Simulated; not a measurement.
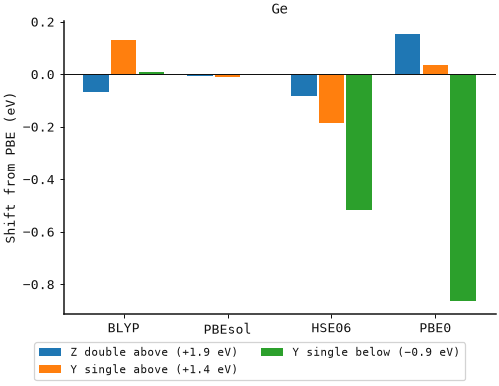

Levels near the Fermi level of Ge, space group Cmcm, close to P6_3/mmc, 2 atoms in the primitive cell (a = 2.99 Å, b = 2.99 Å, c = 4.73 Å, α = 90.00°, β = 90.00°, γ = 120.33°), a metal, by five methods on one cell, as shifts from PBE. Each level is counted from the Fermi level of its run and named by k point, degeneracy (spin aside) and side; the legend gives its PBE energy. In reduced coordinates of the cell that was run, Z is (0, 0, 0.5) and Y is (−0.5, 0.5, 0). The cell is at 4 GPa in PBE.

### Which method departs most from PBE, and how?

PBE0: it moves Z double above by +0.15 eV, Y single above by +0.03 eV and Y single below by −0.86 eV. Exact exchange pushes filled levels down from the Fermi level and so widens the occupied bands.

| method | Z double above (eV) | Y single above (eV) | Y single below (eV) |
| --- | --- | --- | --- |
| BLYP | 1.83 | 1.55 | −0.92 |
| PBE | 1.90 | 1.42 | −0.93 |
| PBEsol | 1.89 | 1.41 | −0.94 |
| HSE06 | 1.81 | 1.23 | −1.45 |
| PBE0 | 2.05 | 1.45 | −1.79 |

Settings. BLYP: built-in PAW, 10×10×6 k mesh, 420 eV cutoff, Fermi-Dirac smearing of 0.05 eV. PBE: built-in PAW, 10×10×6 k mesh, 420 eV cutoff, Gaussian smearing of 0.013 eV. PBEsol: built-in PAW, 10×10×6 k mesh in the self-consistent step, 420 eV cutoff, Fermi-Dirac smearing of 0.05 eV. HSE06: built-in PAW, 6×6×4 k mesh, 420 eV cutoff, Fermi-Dirac smearing of 0.05 eV. PBE0: built-in PAW, 6×6×4 k mesh, 420 eV cutoff, Fermi-Dirac smearing of 0.05 eV. No run carries moments or holds spin-orbit coupling.

This isn't the form of Ge at room conditions, which is diamond. BLYP, PBEsol, HSE06 and PBE0: the PAW data sets were made with another functional. BLYP, PBE and PBEsol: the k mesh is thin for a metal, so its Fermi level is uncertain. HSE06 and PBE0: the k mesh is coarse, so the values aren't converged, least of all with exact exchange. PBE0: unscreened exact exchange wrongly thins out the states at the Fermi level of a metal. The meshes or smearings differ, which moves the Fermi levels.

Run times: 5 timed runs behind this (inputs of 2 atoms) took 2 to 37 s of wall time each (median 5.1 s), on 2 threads of various AMD EPYC, Arm Neoverse and Intel Xeon processors, plus one NVIDIA H100 GPU for one of the runs. Among them: PBE single point, 2 s on 2 threads; BLYP band structure, 5 s on 2 threads; HSE06 single point, 25 s on one NVIDIA H100 GPU, with 2 threads; PBE0 single point, 37 s on 2 threads. Launch command of the longest: `dft run input.yaml --threads 2 --pin off --max-ram 5632MiB --backend cpu --events-out ev --progress --plain --runs-dir out`. The times give a sense of scale, and aren't a controlled comparison. The hosts were shared with other jobs. The program was a development build.
